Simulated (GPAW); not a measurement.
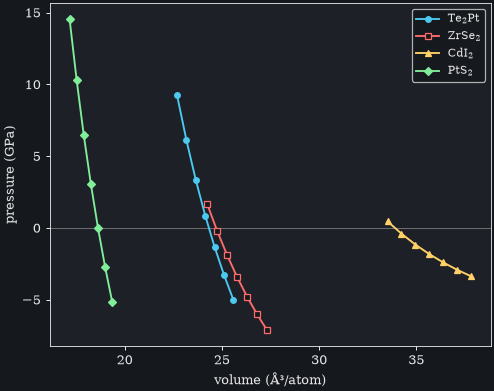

**Figure.** Pressure against volume, with one curve for each compound, for CdI₂, PtS₂, Te₂Pt and ZrSe₂ (all in space group P-3m1 (No. 164)).

Settings that differ: Te2Pt: k mesh 6×6×4; ZrSe2: k mesh 7×7×4; CdI2: k mesh 6×6×3; PtS2: k mesh 7×7×4.

The fitted equilibrium volumes, smallest first, are PtS₂ 18.640, Te₂Pt 24.332, ZrSe₂ 24.713, CdI₂ 33.895 Å³/atom. The fitted bulk moduli, smallest first, are CdI₂ 40.5, ZrSe₂ 86.7, Te₂Pt 111.8, PtS₂ 146.3 GPa. For Te₂Pt, the pressure falls from 9.24 GPa at volume 22.69 Å³/atom to −5.01 GPa at 25.59 Å³/atom, and changes sign near 24.33 Å³/atom. For ZrSe₂, the pressure falls from 1.69 GPa at volume 24.24 Å³/atom to −7.14 GPa at 27.33 Å³/atom, and changes sign near 24.70 Å³/atom. For CdI₂, the pressure falls from 0.45 GPa at volume 33.52 Å³/atom to −3.36 GPa at 37.80 Å³/atom, and changes sign near 33.90 Å³/atom.

Method: PAW DFT in plane waves, on a grid or in atomic orbitals, no spin polarisation; energies at scaled volumes of the given cell, shape and fractions fixed, counted from the fit's minimum, third-order Birch-Murnaghan fit (GPAW 26.7.0). Level: LDA.

- occupations: Fermi–Dirac
- smearing width: 0.05 eV
- potentials: GPAW PAW data sets (gpaw data 1.2.1)
- wave cutoff: 600 eV

Caveats: spin-orbit coupling left out, heavy elements (Te2Pt, PtS2); the atomic fractions, and in a volume scan the shape, are frozen while scaling, which makes layered, chain and framework solids too stiff.

Time and hardware: 4 timed runs behind this (LDA equation of state; inputs of 3 atoms) needed 2.3 to 3.3 min of wall time each, on one thread of Arm Neoverse V2. The hosts were shared with other jobs, which can slow a run.
